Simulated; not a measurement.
One cell, run at 8 values of the k-point mesh.
The run: MnGa4 (Im-3m, 5 atoms in the cell), by the program, DFT PBE, scalar-relativistic, plane waves, PAW; cutoff 420 eV, Gaussian smearing of 0.1 eV, collinear spins.
ΔE is the free energy less its value at the densest setting, 16×16×16.
Dashed lines or grey bands mark the tolerance: 1 meV/atom and 0.1 GPa.
On logarithmic panels, open markers lie below the reference value and filled ones above.
Values: 1×1×1, 2×2×2, 4×4×4, 6×6×6, 8×8×8, 12×12×12, 14×14×14 and 16×16×16.

Q: How do the results converge (to 1 meV/atom and 0.1 GPa)?

A: The free energy is within 1 meV/atom of the densest setting's value from 6×6×6 on. It is off by 2500 meV/atom at 1×1×1, 71 meV/atom at 2×2×2 and 2 meV/atom at 4×4×4. The pressure is within 0.1 GPa of the densest setting's value from 8×8×8 on. It is off by 21 GPa at 1×1×1, 0.29 GPa at 4×4×4 and 0.12 GPa at 6×6×6. The system is metallic at this level.

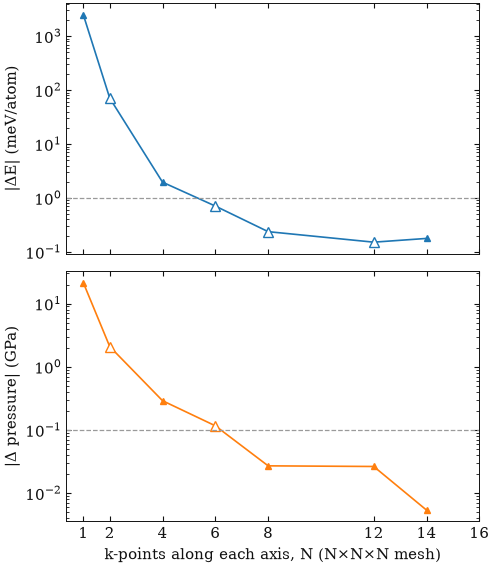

Cost: 8 timed runs behind this (PBE single point; inputs of 5 atoms) took 1.6 to 52 s of wall time each (median 8.2 s), on one thread of Intel Xeon 6975P-C (Granite Rapids). The hosts were shared, and the program was a development build.
